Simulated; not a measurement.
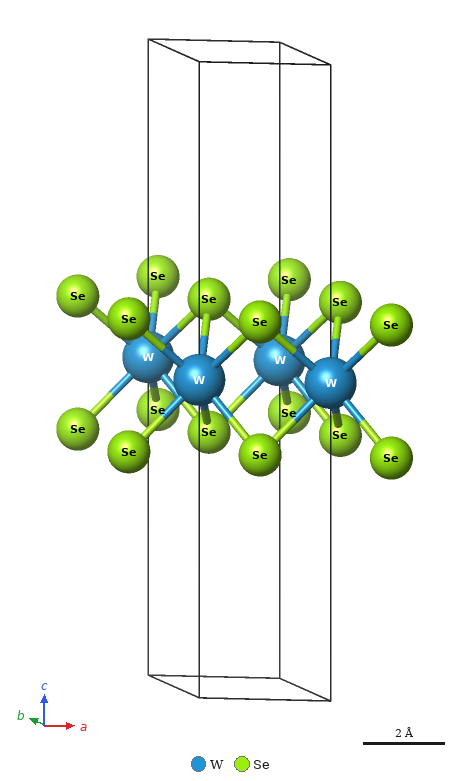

A ball-and-stick rendering, viewed from the side at a slight tilt. The lines enclose the simulation cell; boundary atoms appear with their images. A few atoms beyond the faces are included.

WSe₂, a = 3.27 Å, b = 3.27 Å, c = 15.99 Å, α = 90.00°, β = 90.00°, γ = 120.00°.

All computed values are from DFT PBEsol, scalar-relativistic, plane waves, PAW. Settings: plane-wave cutoff 420 eV, the zone sampled with 12×12×2 points, Gaussian smearing of 0.02 eV, no spin polarisation.

### How large a gap does the method give, if there is one?

A semiconductor at this level, with a gap of 1.68 eV.

The initial geometry was a structure listed in the Materials Project. Earlier steps of the study may have refined or changed the cell and positions. A calculation with the program used it as input.

Cost: the run behind this (3 atoms in its input, 2 SCF iterations) needed 12 s on one thread of Intel Xeon Platinum 8488C (Sapphire Rapids), with a peak memory of 0.48 GiB. The host was shared, and the program was a development build.
